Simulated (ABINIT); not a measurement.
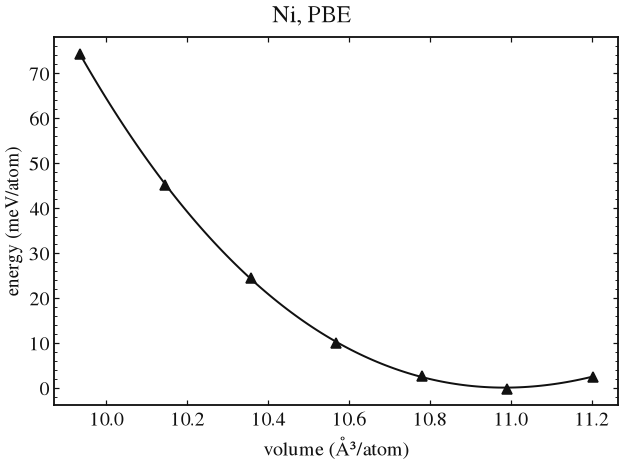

The plot gives the computed energy against volume for Ni, space group P6_3/mmc (No. 194).

The given structure:
```
Ni
1.0
     2.44802    0.00000    0.00000
    -1.22401    2.12005    0.00000
     0.00000    0.00000    4.07281
Ni
2
Direct
  0.66667 0.33333 0.75000
  0.33333 0.66667 0.25000
```

How it was computed, with ABINIT 10.8.3: plane-wave DFT, collinear spins; energies at scaled volumes of the given cell, shape and fractions fixed, counted from the fit's minimum, third-order Birch-Murnaghan fit. Level: PBE, collinear spin.

k mesh 12×12×7; occupations Fermi–Dirac; smearing width 0.05 eV; potentials JTH PAW PBE v2.0; wave cutoff 816.3 eV; program settings ecut fine grid 1414.99 eV.

From this curve and the settings, what does the calculation give for the cell moment at the same points?

The cell moment rises from 1.23 μB at volume 9.93 Å³/atom to 1.34 μB at 11.20 Å³/atom.

```json
{"volume (Å³/atom)": "9.93", "cell moment (μB)": "1.23"}
{"volume (Å³/atom)": "10.15", "cell moment (μB)": "1.25"}
{"volume (Å³/atom)": "10.36", "cell moment (μB)": "1.28"}
{"volume (Å³/atom)": "10.57", "cell moment (μB)": "1.29"}
{"volume (Å³/atom)": "10.78", "cell moment (μB)": "1.31"}
{"volume (Å³/atom)": "10.99", "cell moment (μB)": "1.33"}
{"volume (Å³/atom)": "11.20", "cell moment (μB)": "1.34"}
```

Note: pressures at fixed basis lie under the slope of the energies; the cutoff is too low for a sound stress, which is left out; the atomic fractions, and in a volume scan the shape, are frozen while scaling, which makes layered, chain and framework solids too stiff.

Run time: the PBE equation of state behind this (2 atoms in its input) took 15 min on one thread of Arm Neoverse V1. Command: `abinit run.abi > log 2>&1`. The host was shared with other jobs.
